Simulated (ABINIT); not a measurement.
## Optical-spectrum calculation, with input and output: Ga (part 2 of 2)

Ga (P2₁/m, 2 atoms in the cell); Kohn-Sham DFT of a periodic cell, PBEsol, PseudoDojo NC SR PBEsol v0.4.1 standard, no spin polarisation (ABINIT 10.8.3); cutoff 979.61 eV, 14×12×10 k-mesh, fermi-dirac of 0.2 eV. The structure derives from a Materials Project entry.

What the program printed, continued
```
 cartesian forces (eV/Angstrom) at end:
    1      0.00753878576043    -0.00000000000000    -0.05977240540786
    2     -0.00753878576043    -0.00000000000000     0.05977240540786
 frms,max,avg= 3.4783012E-02 5.9772405E-02   0.000E+00  0.000E+00  0.000E+00 e/A
 length scales=  5.250456799100  6.201341861300  7.956417368900 bohr
              =  2.778422083030  3.281608787792  4.210354749198 angstroms
 Fermi (or HOMO) energy (hartree) =   0.21237   Average Vxc (hartree)=  -0.41736
 Eigenvalues (hartree) for nkpt= 504  k points:
 kpt#   1, nband= 17, wtk=  0.00060, kpt=  0.0000  0.0000  0.0000 (reduced coord)
  -0.34423   -0.34409   -0.34232   -0.34179   -0.33247   -0.33195   -0.33035   -0.32971
  -0.32965   -0.32457   -0.20730    0.13535    0.15836    0.27866    0.41753    0.54910
   0.59121
      occupation numbers for kpt#   1
   2.00000    2.00000    2.00000    2.00000    2.00000    2.00000    2.00000    2.00000
   2.00000    2.00000    2.00000    1.99994    1.99871    0.00024    0.00000    0.00000
   0.00000
 prteigrs : prtvol=0 or 1, do not print more k-points.

--- !EnergyTerms
iteration_state     : {dtset: 1, }
comment             : Components of total free energy in Hartree
kinetic             :  1.25209564406507E+02
hartree             :  3.96663509331169E+01
xc                  : -4.14088535778981E+01
Ewald energy        : -9.72062060691257E+01
psp_core            :  5.19107013229536E+00
local_psp           : -1.08065711386844E+02
non_local_psp       : -7.60852968156319E+01
internal            : -1.52699082377581E+02
'-kT*entropy'       : -3.49219990353973E-03
total_energy        : -1.52702574577484E+02
total_energy_eV     : -4.15524873758365E+03
band_energy         : -6.44226968487782E+00
...

 Cartesian components of stress tensor (hartree/bohr^3)
  sigma(1 1)=  8.29082257E-05  sigma(3 2)=  0.00000000E+00
  sigma(2 2)=  8.47463250E-05  sigma(3 1)=  1.02535664E-05
  sigma(3 3)=  9.15217065E-05  sigma(2 1)=  0.00000000E+00

-Cartesian components of stress tensor (GPa)         [Pressure= -2.5417E+00 GPa]
- sigma(1 1)=  2.43924422E+00  sigma(3 2)=  0.00000000E+00
- sigma(2 2)=  2.49332296E+00  sigma(3 1)=  3.01670340E-01
- sigma(3 3)=  2.69266157E+00  sigma(2 1)=  0.00000000E+00

================================================================================
== DATASET  2 ==================================================================

--- !DatasetInfo
iteration_state: {dtset: 2, }
dimensions: {natom: 2, nkpt: 504, mband: 29, nsppol: 1, nspinor: 1, nspden: 1, mpw: 2560, }
cutoff_energies: {ecut:  36.0, pawecutdg:  -1.0, }
electrons: {nelect:   2.60000000E+01, charge:   0.00000000E+00, occopt:   3.00000000E+00, tsmear:   7.34986444E-03, }
meta: {optdriver: 0, ionmov: 0, optcell: 0, iscf: -3, paral_kgb: 0, }
...

 mkfilename : getden/=0, take file _DEN from output of DATASET   1.

 Real(R)+Recip(G) space primitive vectors, cartesian coordinates (Bohr,Bohr^-1):
 R(1)=  5.2504568  0.0000000  0.0000000  G(1)=  0.1904596  0.0000000  0.0641233
 R(2)=  0.0000000  6.2013419  0.0000000  G(2)=  0.0000000  0.1612554  0.0000000
 R(3)= -2.5387168  0.0000000  7.5405235  G(3)=  0.0000000  0.0000000  0.1326168
 Unit cell volume ucvol=  2.4551852E+02 bohr^3
 Angles (23,13,12)=  9.00000000E+01  1.08607169E+02  9.00000000E+01 degrees

 getcut: wavevector=  0.0000  0.0000  0.0000  ngfft=  30  36  45
         ecut(hartree)=     36.000   => boxcut(ratio)=   2.04821
--------------------------------------------------------------------------------

================================================================================

--- !BeginCycle
iteration_state: {dtset: 2, }
solver: {iscf: -3, nstep: 120, nline: 4, wfoptalg: 0, }
tolerances: {tolwfr: 1.00E-12, }
...

     iter   Etot(hartree)      deltaE(h)  residm     vres2
 Non-SCF case, kpt    1 (  0.00000  0.00000  0.00000), residuals and eigenvalues=
  8.00E-13  6.11E-13  4.01E-13  9.26E-13  7.14E-13  2.15E-13  2.56E-13  5.20E-13
  6.62E-13  6.68E-13  5.51E-13  7.34E-13  5.00E-13  1.55E-13  2.39E-13  4.51E-13
  3.64E-13  4.05E-13  4.53E-13  3.21E-13  4.18E-13  3.73E-13  6.10E-13  8.09E-13
  5.65E-13  2.58E-09  2.18E-08  1.72E-06  1.06E-05
 -3.4423E-01 -3.4409E-01 -3.4232E-01 -3.4179E-01 -3.3247E-01 -3.3195E-01
 -3.3035E-01 -3.2971E-01 -3.2965E-01 -3.2457E-01 -2.0730E-01  1.3535E-01
  1.5836E-01  2.7866E-01  4.1753E-01  5.4910E-01  5.9119E-01  6.0276E-01
  6.1829E-01  6.8682E-01  6.8938E-01  7.1987E-01  8.0298E-01  1.0944E+00
  1.0951E+00  1.1116E+00  1.1288E+00  1.1441E+00  1.1483E+00
 prteigrs : prtvol=0 or 1, do not print more k-points.

--- !ResultsGS
iteration_state: {dtset: 2, }
comment   : Summary of ground state results
lattice_vectors:
- [  5.2504568,   0.0000000,   0.0000000, ]
- [  0.0000000,   6.2013419,   0.0000000, ]
- [ -2.5387168,   0.0000000,   7.5405235, ]
lattice_lengths: [   5.25046,    6.20134,    7.95642, ]
lattice_angles: [ 90.000, 108.607,  90.000, ] # degrees, (23, 13, 12)
lattice_volume:   2.4551852E+02
convergence: {deltae:  0.000E+00, res2:  0.000E+00, residm:  1.000E-12, diffor:  0.000E+00, }
etotal    :  -1.52702575E+02
entropy   :   0.00000000E+00
fermie    :   2.12369571E-01
cartesian_stress_tensor: null
pressure_GPa: null
xred      :
- [  1.3460E-01,   7.5000E-01,   7.7017E-01, Ga]
- [  8.6540E-01,   2.5000E-01,   2.2983E-01, Ga]
cartesian_forces: null
force_length_stats: {min: null, max: null, mean: null, }
...

 Integrated electronic density in atomic spheres:
 ------------------------------------------------
 Atom  Sphere_radius  Integrated_density
    1        2.00000         10.79136683
    2        2.00000         10.79136683
================================================================================

 ----iterations are completed or convergence reached----

 Mean square residual over all n,k,spin=   49.980E-14; max=  99.998E-14
 reduced coordinates (array xred) for    2 atoms
       0.134596270000      0.750000000000      0.770166830000
       0.865403730000      0.250000000000      0.229833170000

 cartesian coordinates (angstrom) at end:
    1     -0.66070082100588     2.46120659084435     3.07317604099419
    2      2.09569180629871     0.82040219694812     0.91709713266896
 length scales=  5.250456799100  6.201341861300  7.956417368900 bohr
              =  2.778422083030  3.281608787792  4.210354749198 angstroms
 Eigenvalues (hartree) for nkpt= 504  k points:
 kpt#   1, nband= 29, wtk=  0.00060, kpt=  0.0000  0.0000  0.0000 (reduced coord)
  -0.34423   -0.34409   -0.34232   -0.34179   -0.33247   -0.33195   -0.33035   -0.32971
  -0.32965   -0.32457   -0.20730    0.13535    0.15836    0.27866    0.41753    0.54910
   0.59119    0.60276    0.61829    0.68682    0.68938    0.71987    0.80298    1.09441
   1.09512    1.11157    1.12883    1.14407    1.14832
      occupation numbers for kpt#   1
   2.00000    2.00000    2.00000    2.00000    2.00000    2.00000    2.00000    2.00000
   2.00000    2.00000    2.00000    1.99994    1.99871    0.00024    0.00000    0.00000
   0.00000    0.00000    0.00000    0.00000    0.00000    0.00000    0.00000    0.00000
   0.00000    0.00000    0.00000    0.00000    0.00000
 prteigrs : prtvol=0 or 1, do not print more k-points.

--- !EnergyTerms
iteration_state     : {dtset: 2, }
comment             : Components of total free energy in Hartree
kinetic             :  1.25209564117178E+02
hartree             :  3.96663509331169E+01
xc                  : -4.14088535778981E+01
Ewald energy        : -9.72062060691257E+01
psp_core            :  5.19107013229536E+00
local_psp           : -1.08065711386844E+02
non_local_psp       : -7.60852965642324E+01
internal            : -1.52699082415510E+02
'-kT*entropy'       : -3.49219991264695E-03
total_energy        : -1.52702574615422E+02
...

--- !EnergyTermsDC
iteration_state     : {dtset: 2, }
comment             : '"Double-counting" decomposition of free energy'
band_energy         : -6.44226976882693E+00
Ewald energy        : -9.72062060691257E+01
psp_core            :  5.19107013229536E+00
xc_dc               : -5.42416766719130E+01
internal            : -1.52699082377570E+02
'-kT*entropy'       : -3.49219991264695E-03
total_energy_dc     : -1.52702574577483E+02
...

================================================================================
== DATASET  3 ==================================================================

--- !DatasetInfo
iteration_state: {dtset: 3, }
dimensions: {natom: 2, nkpt: 504, mband: 25, nsppol: 1, nspinor: 1, nspden: 1, mpw: 2560, }
cutoff_energies: {ecut:  36.0, pawecutdg:  -1.0, }
electrons: {nelect:   2.60000000E+01, charge:   0.00000000E+00, occopt:   3.00000000E+00, tsmear:   7.34986444E-03, }
meta: {optdriver: 8, wfk_task: 7, }
...

 mkfilename : getwfk/=0, take file _WFK from output of DATASET   2.

--------------------------------------------------------------------------------

 Computation of velocity matrix elements (DDK)

 Parameters extracted from the Abinit header:
    ecut:     36.0
    nkpt:    1680
    mband:   29
    nsppol:  1
    nspinor: 1
    useylm:  0
    inclvkb: 2
    bmin: 1, bmax: 29
    Computing diagonal and off-diagonal matrix elements
    Between band index bmin: 1, bmax: 29

== END DATASET(S) ==============================================================
================================================================================

 -outvars: echo values of variables after computation  --------
            acell      5.2504567991E+00  6.2013418613E+00  7.9564173689E+00 Bohr
           etotal1    -1.5270257458E+02
           etotal2    -1.5270257458E+02
           etotal3     0.0000000000E+00
            fcart1     1.4660604144E-04 -0.0000000000E+00 -1.1623882178E-03
                      -1.4660604144E-04 -0.0000000000E+00  1.1623882178E-03
            fcart3     0.0000000000E+00  0.0000000000E+00  0.0000000000E+00
                       0.0000000000E+00  0.0000000000E+00  0.0000000000E+00
            rprim      1.0000000000E+00  0.0000000000E+00  0.0000000000E+00
                       0.0000000000E+00  1.0000000000E+00  0.0000000000E+00
                      -3.1907788720E-01  0.0000000000E+00  9.4772849590E-01
           strten1     8.2908225726E-05  8.4746324974E-05  9.1521706497E-05
                       0.0000000000E+00  1.0253566441E-05  0.0000000000E+00
           strten3     0.0000000000E+00  0.0000000000E+00  0.0000000000E+00
                       0.0000000000E+00  0.0000000000E+00  0.0000000000E+00
           xangst     -6.6070082101E-01  2.4612065908E+00  3.0731760410E+00
                       2.0956918063E+00  8.2040219695E-01  9.1709713267E-01
             xred      1.3459627000E-01  7.5000000000E-01  7.7016683000E-01
                       8.6540373000E-01  2.5000000000E-01  2.2983317000E-01
 Calculation completed.
```

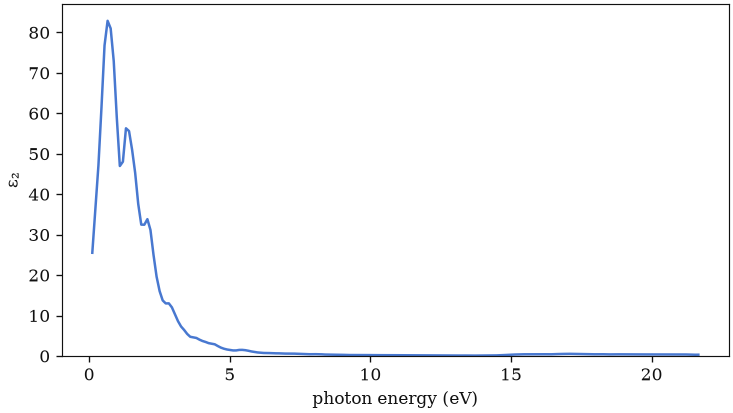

**Figure 1.** Imaginary part of the dielectric function (first component that the program prints). The highest peak, 82.9, lies at 0.65 eV.

This output came from the following input.

Input
```
# Datasets
ndtset 3

# Pseudopotentials
pp_dirpath "./"
pseudos "Ga.upf"

# Structure
acell 5.2504567991 6.2013418613 7.9564173689
rprim
     1.0000000000     0.0000000000     0.0000000000
     0.0000000000     1.0000000000     0.0000000000
    -0.3190778872     0.0000000000     0.9477284959
ntypat 1
znucl 31
natom 2
typat 1 1
chkprim 0
chksymtnons 0
tolsym 1.0e-6
xred
   0.1345962700            3/4   0.7701668300
   0.8654037300            1/4   0.2298331700

# Plane-wave basis
ecut 979.609905 eV

# k points
ngkpt 14 12 10
nshiftk 1
shiftk 0.0 0.0 0.0
istwfk *1

# Exchange and correlation
ixc -116133

# Bands and occupations
occopt 3
tsmear 0.2 eV

# SCF cycle
nstep 80

# Output
iomode 3
prteig 0
prtebands 0

# Dataset 1: ground state
nband1 17
tolvrs1 1.0e-12
prtden1 1
prtwf1 0
kptopt1 1

# Dataset 2: empty bands at fixed density
iscf2 -3
getden2 1
nband2 29
nbdbuf2 4
tolwfr2 1.0e-12
nstep2 120
prtden2 0
kptopt2 1

# Dataset 3: wave functions and velocity matrix elements in the full zone
optdriver3 8
wfk_task3 "wfk_optics_fullbz"
getwfk3 2
nband3 25
kptopt3 1
prtevk3 1
inclvkb3 2
```

File optic.abi
```
&FILES
 ddkfile_1 = 'runo_DS3_1_EVK.nc',
 ddkfile_2 = 'runo_DS3_2_EVK.nc',
 ddkfile_3 = 'runo_DS3_3_EVK.nc',
 wfkfile = 'runo_DS3_WFK.nc'
/
&PARAMETERS
 broadening = 0.005512,
 domega = 0.002,
 maxomega = 0.8,
 scissor = 0.000000,
 tolerance = 0.002
/
&COMPUTATIONS
 num_lin_comp = 3,
 lin_comp = 11,22,33,
 num_nonlin_comp = 0
/
```

Run as:
```bash
mpirun --bind-to none -np 4 abinit run.abi > log 2>&1
optic optic.abi > optic.log 2>&1
```

Results in brief

- outcome: converged
- space group (tolerance 0.01 Å): P2₁/m (11)
- electrons treated: 26
- free energy: −4155.2487 eV
- Fermi energy: 5.779 eV
- gap on the k-point mesh: none (metallic)
- pressure: −2.54 GPa
- largest force (length of the vector): 0.060 eV/Å
- hardware: 4 threads of AMD EPYC (Zen 5), 64 GiB of memory available, shared host
- wall time: 3.4 min (CPU time 13 min)
- peak memory: 3.2 GiB

Notes

Further notes kept with the run: Slow version without MPI-IO support. Processors send data to master. Points of doubt noted for this run: no intraband term.
